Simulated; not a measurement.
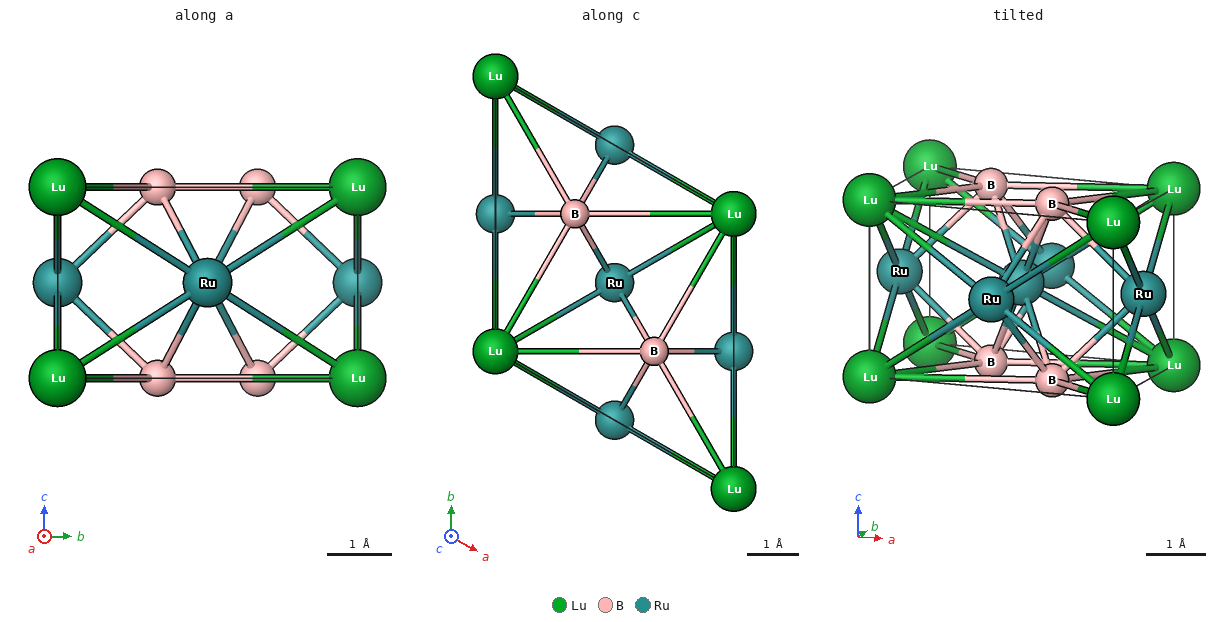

This ball-and-stick model is shown along the a axis, along the c axis and slightly off an axis. One conventional unit cell is framed, with atoms on its boundary repeated.

Characterise what is shown.

The structure is one of LuB2Ru3. Space group: P6/mmm (No. 191). Lattice: primitive hexagonal. In terms of structure types, this is CeCo₃B₂ type. With Z = 1, the cell contains 1 Lu, 2 B, 3 Ru. About every B there are six Ru and three Lu (about 2.2 Å to Ru, 3.2 Å to Lu). Some metal-metal contacts may not be counted. The bonds build a three-dimensional framework.

The structure comes from a structure as deposited in the Crystallography Open Database. It was relaxed at fixed volume with DFT PBE, spin-orbit coupling, plane waves, PAW.

Timing: the PBE fixed-volume relaxation with spin-orbit coupling behind this (6 atoms in its input) needed 90 s of wall time on 4 threads of Arm Neoverse V1, with a peak memory of 1.2 GiB. The host was shared, and the program was a development build.
